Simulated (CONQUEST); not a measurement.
# Run report: PtTe2, single-point calculation at one volume of an equation of state

PtTe2 (P-3m1, 6 atoms in the cell), computed with Kohn-Sham DFT of a periodic cell, LDA, PseudoDojo NC LDA, no spin polarisation (CONQUEST 1.3).

The structure derives from an entry of the Crystallography Open Database. It belongs to a series of runs on one base structure; here: volume scaled by 1.06.

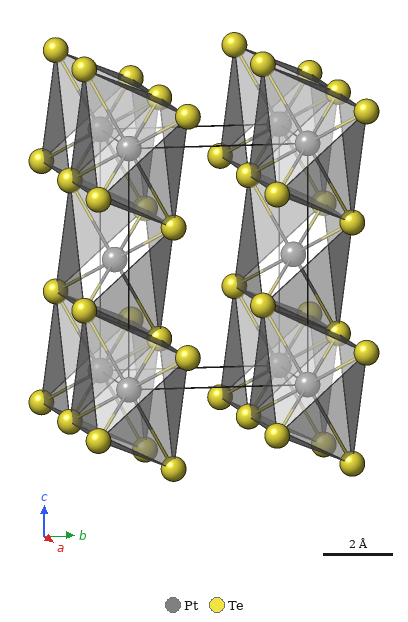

Figure 1. The structure as given in the input (polyhedral view of the cell of the calculation, seen slightly off an axis; polyhedra are completed across the faces of the cell).

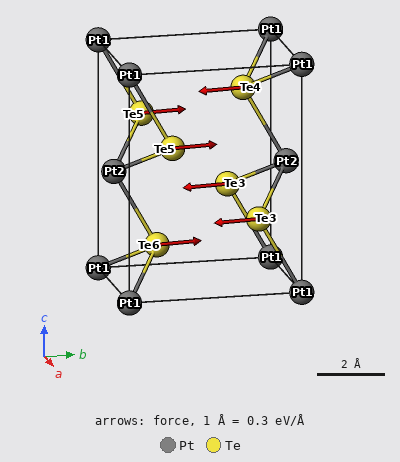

Figure 2. Forces on the atoms as red arrows (ball-and-stick view of the cell of the calculation, seen slightly off an axis; atoms are numbered from 1 in the order of the input). The largest act on all 4 Te atoms (0.42 eV/Å). The geometry is not a stationary point of this energy.

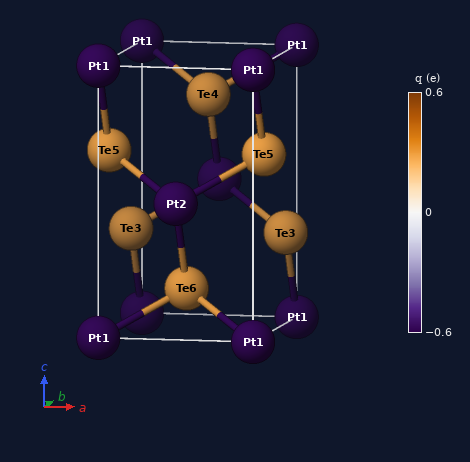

Figure 3. Mulliken charges, as the colour of each atom (ball-and-stick view of the cell of the calculation, seen slightly off an axis; atoms are numbered from 1 in the order of the input). By element: Pt −0.57 and Te +0.28 e.

The input that produced these results follows, with the program's output.

### Input
```
IO.Title Te2Pt
IO.Coordinates coords.dat
IO.FractionalAtomicCoords T
IO.Iprint 2
IO.Iprint_init 1
General.NumberOfSpecies 2
General.PseudopotentialType hamann
AtomMove.TypeOfRun static
AtomMove.FullStress T
Grid.PointsAlongX 40
Grid.PointsAlongY 60
Grid.PointsAlongZ 72
DM.SolutionMethod diagon
Diag.MPMesh T
Diag.GammaCentred T
Diag.MPMeshX 7
Diag.MPMeshY 5
Diag.MPMeshZ 4
Diag.kT 0.00183747
minE.SCTolerance 1e-6
SC.MaxIters 100
IO.AtomChargeOutput T
%block ChemicalSpeciesLabel
1 195.080 Pt
2 127.600 Te
%endblock
```

Launched with:
```bash
OMP_NUM_THREADS=1 Conquest
```

### Output
```
Simulation cell dimensions:     7.7264 a0 x    10.0212 a0 x    13.3826 a0

      Atomic coordinates (a0)
         Atom         X         Y         Z  Species
            1    0.0000    0.0000    0.0000        1
            2    3.8632    0.0000    6.6913        1
            3    0.0000    7.5159    4.4609        2
            4    3.8632    7.5159   11.1521        2
            5    0.0000    2.5053    8.9217        2
            6    3.8632    2.5053    2.2304        2

         Monkhorst-Pack mesh:   7 x   5 x   4 gamma-centred
        This calculation includes non-local pseudopotentials,
         with a maximum core radius of      7.20632768

    Job title: Te2Pt
    Job to be run: static calculation

    Ground state search:
      Support functions represented with PAO basis
      1:1 PAO to SF mapping
      Non-spin-polarised electrons
      Solving for the K matrix using diagonalisation
      Using Fermi-Dirac smearing

    Integration grid size:     40 x   60 x   72

    Integration grid spacing:  0.193 a0 x 0.167 a0 x 0.186 a0

    Number of species:  2
    --------------------------------------------------------
    |   #  mass (au)  Charge (e)  SF Rad (a0)  NSF  Label  |
    --------------------------------------------------------
    |   1    195.080      18.000        7.533   19  Pt     |
    |   2    127.600      16.000        7.147   18  Te     |
    --------------------------------------------------------
          SCF tolerance:                 0.00000100
          SCF iterations:               100

    LibXC version:  6. 2. 2
    Using the LDA functional Slater exchange
    Using the LDA functional Perdew & Wang

           radial cut-off to be used is taken to be max PAO cut-off radius for this species:    7.206328

           greatest ang. mom. for making density from PAOs:  2

           radial cut-off to be used is taken to be max PAO cut-off radius for this species:    6.869827

           greatest ang. mom. for making density from PAOs:  2
    Minimum blocs/proc is     2700. Maximum blocs/proc is     2700
    set_atom_dens: In set_atomic_density, electrons :     100.000000000000
 matrix_size & matrix_size_padH =          110         110

    Screened ion int: energy:    -515.212406881785 Ha

    new_SC_potl: Starting.  Tolerance:  0.10000E-05

    PulayMixSC: Starting Pulay mixing, A_up =  0.500 A_dn =  0.500
    PulayMixSC: Spin non-polarised calculation.
          Harris-Foulkes Energy            :      -679.948373003425786 Ha
          GroundState Energy (E-(1/2)TS)   :      -679.948752002169499 Ha
          Free Energy (E-TS)               :      -679.949131000913326 Ha
          DFT Total Energy                 :      -679.828300760696038 Ha
          Total number of electrons        :        99.999999999998408
    PulayMixSC: Pulay iteration     1 residual:              0.18366E-02
          Harris-Foulkes Energy            :      -679.956633107110065 Ha
          GroundState Energy (E-(1/2)TS)   :      -679.956995407815498 Ha
          Free Energy (E-TS)               :      -679.957357708520817 Ha
          DFT Total Energy                 :      -679.750951138145297 Ha
          Total number of electrons        :       100.000048008751065
    PulayMixSC: Pulay iteration     2 residual:              0.13055E-02
          Harris-Foulkes Energy            :      -679.920687670384496 Ha
          GroundState Energy (E-(1/2)TS)   :      -679.921088714020129 Ha
          Free Energy (E-TS)               :      -679.921489757655650 Ha
          DFT Total Energy                 :      -679.866553709598520 Ha
          Total number of electrons        :       100.000062588123143
    PulayMixSC: Pulay iteration     3 residual:              0.90867E-03
          Harris-Foulkes Energy            :      -679.910315423400448 Ha
          GroundState Energy (E-(1/2)TS)   :      -679.910730962821503 Ha
          Free Energy (E-TS)               :      -679.911146502242559 Ha
          DFT Total Energy                 :      -679.909420652197241 Ha
          Total number of electrons        :       100.000088072490328
    PulayMixSC: Pulay iteration     4 residual:              0.98411E-04
          Harris-Foulkes Energy            :      -679.910120529419373 Ha
          GroundState Energy (E-(1/2)TS)   :      -679.910547511934283 Ha
          Free Energy (E-TS)               :      -679.910974494449192 Ha
          DFT Total Energy                 :      -679.910012039395497 Ha
          Total number of electrons        :       100.000090805314258
    PulayMixSC: Pulay iteration     5 residual:              0.33844E-04
          Harris-Foulkes Energy            :      -679.910104884706470 Ha
          GroundState Energy (E-(1/2)TS)   :      -679.910529118199861 Ha
          Free Energy (E-TS)               :      -679.910953351693252 Ha
          DFT Total Energy                 :      -679.910103244419588 Ha
          Total number of electrons        :       100.000093431741448
    PulayMixSC: Pulay iteration     6 residual:              0.45415E-05
          Harris-Foulkes Energy            :      -679.910104185604268 Ha
          GroundState Energy (E-(1/2)TS)   :      -679.910528759396243 Ha
          Free Energy (E-TS)               :      -679.910953333188331 Ha
          DFT Total Energy                 :      -679.910104116892626 Ha
          Total number of electrons        :       100.000092253926411
    PulayMixSC: Pulay iteration     7 residual:              0.91422E-06
    PulayMixSC: Reached SCF tolerance of  0.91422E-06 after      7 iterations
      | Number of electrons      =       100.000092
      |* band energy as 2Tr[K.H] =      -117.408194616220186 Ha
      |  screened ion-ion energy =      -515.212406881785455 Ha
      |  Ha correction           =         2.816544801704184 Ha
      |  XC correction           =       -50.106082954691452 Ha
      | GS Energy as E-(1/2)TS   =      -679.910528759396243 Ha
      | Free Energy as E-TS      =      -679.910953333188331 Ha
      |* Harris-Foulkes energy   =      -679.910104185604268 Ha
      |* DFT total energy        =      -679.910104116892626 Ha
      |  estimated accuracy      =        -0.000000068711643 Ha

    force: Forces on atoms (Ha/a0)
    force:  Atom   X              Y              Z
    force:     1   0.0000000000  -0.0000000000  -0.0000000000
    force:     2   0.0000000000  -0.0000000000   0.0000000000
    force:     3  -0.0000000000  -0.0080909288  -0.0002519253
    force:     4   0.0000000000  -0.0080909288  -0.0002519253
    force:     5  -0.0000000000   0.0080909288   0.0002519253
    force:     6   0.0000000000   0.0080909288   0.0002519253

    force: Maximum force :        0.00809093(Ha/a0) on atom         3 in y direction
    force: Force Residual:        0.00660942 Ha/a0
    force: Total stress:          2.33938834     0.00000000     0.00000000 GPa
                             0.00000000     0.46169244    -0.02560348
                             0.00000000    -0.02560349     2.48334711
    force: Average pressure:     -1.76147596 GPa

    force: Finished force
    get_E_and_F: Change in energy during last step of electronic optimisation:  0.69910E-06

    BIBLIOGRAPHY: Please consider citing the following references in the conquest.bib file

    CONQUEST:         Bowler2002pt, Miyazaki2004, Nakata2020
    Basis:            Bowler2019
    DM:               Bowler:2006xr
    Pseudopotentials: Hamann2013, Bowler2019
    XC references from LibXC:
      P. A. M. Dirac.,  Math. Proc. Cambridge Philos. Soc. 26, 376 (1930)
```

### File coords.dat
```
    7.7264238400     0.0000000000     0.0000000000
    0.0000000000    10.0212295241     0.0000000000
    0.0000000000     0.0000000000    13.3825586510
6
  0.0000000000   0.0000000000   0.0000000000 1 T T T
  0.5000000000   0.0000000000   0.5000000000 1 T T T
  0.0000000000   0.7500000000   0.3333333330 2 T T T
  0.5000000000   0.7500000000   0.8333333330 2 T T T
  0.0000000000   0.2500000000   0.6666666670 2 T T T
  0.5000000000   0.2500000000   0.1666666670 2 T T T
```

### Summary

- outcome: converged
- space group (tolerance 0.01 Å): P-3m1 (164)
- electrons treated: 100
- free energy: −18501.3196 eV
- Fermi energy: −4.216 eV
- gap on the k-point mesh: none (metallic)
- pressure: −1.76 GPa
- largest force (length of the vector): 0.416 eV/Å
- hardware: 1 thread of Intel Xeon (Granite Rapids), 32 GiB of memory available, shared host
- wall time: 68 s
- peak memory: 1.1 GiB

### Remarks

Spin–orbit coupling is left out, which matters for Pt.
